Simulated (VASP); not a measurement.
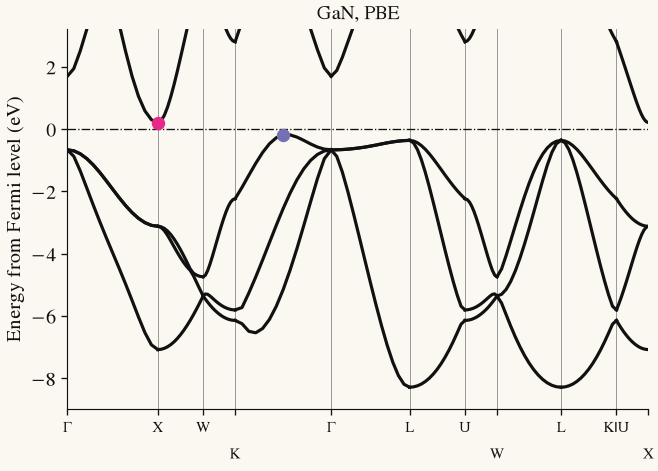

Describe the figure.

Band structure of rocksalt GaN, space group Fm-3m (No. 225), 2 atoms in the primitive cell (cubic a = 4.270 Å). VASP 6.6.1; PBE, VASP PAW PBE potentials, release 64 (Ga_d_GW, N_GW), no spin polarisation, no spin-orbit coupling, 10×10×10 k mesh, 450 eV cutoff. Energies are counted from the Fermi level.

The bands leave a gap. The gap along this path is 0.39 eV and indirect, from the valence-band top between K and Γ to the conduction-band bottom at X; the smallest direct gap is 2.36 eV, at Γ. The direct gaps are 5.04 eV at U, 3.33 eV at X and 5.04 eV at K.

LDA, GGA and most meta-GGA functionals understate gaps. The usual form of GaN is wurtzite. The cell was derived from a database entry in an earlier step, so it needn't be the measured one.

Cost: the PBE band structure behind this (2 atoms in its input) took 34 s of wall time on one MPI rank of Intel Xeon Platinum 8488C (Sapphire Rapids). Command: `mpirun -np 1 vasp_std > vasp.out`. The host was shared with other jobs.
